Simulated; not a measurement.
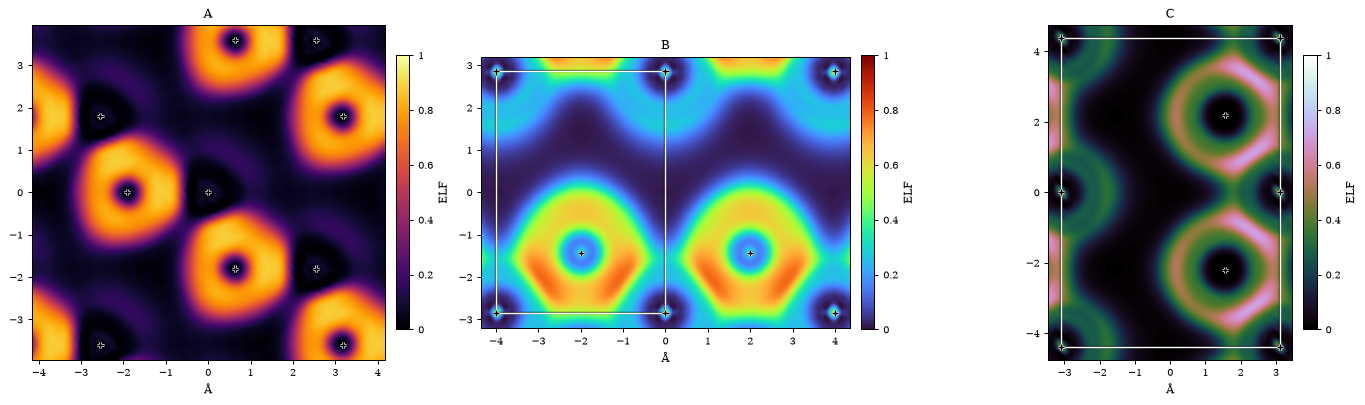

The electron localisation function of 3 systems, each on a plane through atoms (crosses mark nuclei in the plane).

Theory: DFT PBE, scalar-relativistic, plane waves, PAW.

System 1: GaSb, the (011) plane of the conventional cell. Space group F-43m.

```
CELL_PARAMETERS angstrom
6.21384 0.00000 0.00000
0.00000 0.00000 6.21384
0.00000 -6.21384 0.00000
ATOMIC_POSITIONS crystal
Ga 0.50000 0.50000 0.00000
Ga 0.00000 0.50000 0.50000
Ga 0.00000 0.00000 0.00000
Ga 0.50000 0.00000 0.50000
Sb 0.75000 0.75000 0.25000
Sb 0.25000 0.75000 0.75000
Sb 0.25000 0.25000 0.25000
Sb 0.75000 0.25000 0.75000
```

System 2: AlN, the (010) plane of the calculation cell. Space group F-43m; a cell that goes back to a database of computed crystals (as listed there, or changed since), not necessarily the ambient phase.

```yaml
crystal:
  lattice:
    - [-4.40317, -4.40317, 4.40317]
    - [4.40317, -4.40317, -4.40317]
    - [4.40317, 4.40317, 4.40317]
  atoms:
    - { symbol: Al, position: [0.25000, 0.00000, 0.75000] }
    - { symbol: Al, position: [0.00000, 0.00000, 0.00000] }
    - { symbol: Al, position: [0.50000, 0.75000, 0.75000] }
    - { symbol: Al, position: [0.25000, 0.75000, 0.00000] }
    - { symbol: Al, position: [0.00000, 0.75000, 0.25000] }
    - { symbol: Al, position: [0.75000, 0.00000, 0.25000] }
    - { symbol: Al, position: [0.50000, 0.00000, 0.50000] }
    - { symbol: Al, position: [0.00000, 0.25000, 0.75000] }
    - { symbol: Al, position: [0.75000, 0.50000, 0.75000] }
    - { symbol: Al, position: [0.50000, 0.50000, 0.00000] }
    - { symbol: Al, position: [0.25000, 0.50000, 0.25000] }
    - { symbol: Al, position: [0.00000, 0.50000, 0.50000] }
    - { symbol: Al, position: [0.75000, 0.75000, 0.50000] }
    - { symbol: Al, position: [0.75000, 0.25000, 0.00000] }
    - { symbol: Al, position: [0.50000, 0.25000, 0.25000] }
    - { symbol: Al, position: [0.25000, 0.25000, 0.50000] }
    - { symbol: N, position: [0.25000, 0.75000, 0.75000] }
    - { symbol: N, position: [0.00000, 0.75000, 0.00000] }
    - { symbol: N, position: [0.50000, 0.50000, 0.75000] }
    - { symbol: N, position: [0.25000, 0.50000, 0.00000] }
    - { symbol: N, position: [0.00000, 0.50000, 0.25000] }
    - { symbol: N, position: [0.75000, 0.75000, 0.25000] }
    - { symbol: N, position: [0.50000, 0.75000, 0.50000] }
    - { symbol: N, position: [0.00000, 0.00000, 0.75000] }
    - { symbol: N, position: [0.75000, 0.25000, 0.75000] }
    - { symbol: N, position: [0.50000, 0.25000, 0.00000] }
    - { symbol: N, position: [0.25000, 0.25000, 0.25000] }
    - { symbol: N, position: [0.00000, 0.25000, 0.50000] }
    - { symbol: N, position: [0.75000, 0.50000, 0.50000] }
    - { symbol: N, position: [0.75000, 0.00000, 0.00000] }
    - { symbol: N, position: [0.50000, 0.00000, 0.25000] }
    - { symbol: N, position: [0.25000, 0.00000, 0.50000] }
```

System 3: GaAs, the (100) plane of the conventional cell. Space group I-4m2; changed on purpose from its base cell (strain +0.0100 x Voigt [0, 0, 1, 0, 0, 0], atoms carried along); computed pressure about 3 GPa in this cell.

```
CELL_PARAMETERS angstrom
2.82685 2.82685 0.00000
-2.82685 2.82685 0.00000
0.00000 0.00000 5.71024
ATOMIC_POSITIONS crystal
Ga 0.00000 0.00000 0.00000
Ga 0.50000 0.50000 0.50000
As 0.00000 0.50000 0.25000
As 0.50000 0.00000 0.75000
```

**Match each panel to its system.**

Panel A is system 2, AlN: the plane holds Al and N. Al–N (1.91 Å): the ELF peaks at about 0.90 in the valence shell of N, 0.8 Å from its nucleus, and is about 0.90 at the midpoint. Panel B is system 3, GaAs: the plane holds Ga and As. Ga–As (2.46 Å): the ELF peaks at about 0.80 between the atoms, as expected for a covalent bond. Panel C is system 1, GaSb: the plane holds Ga and Sb. Ga–Sb (2.69 Å): the ELF peaks at about 0.70 between the atoms.

Wall time of the runs: PBE single point (2 runs, 2 to 32 atoms), 6 to 12 s each on 1 to 4 threads; PBE cell relaxation (2 atoms), 9.5 s on 2 threads. They ran on various AMD EPYC and Arm Neoverse processors. Launch command of the longest: `dft run input.yaml --threads 1 --pin off --max-ram 2560MiB --backend cpu --events-out ev --progress --plain --runs-dir out`. Each time covers all that its run computed. The hosts were shared, and the program was a development build.
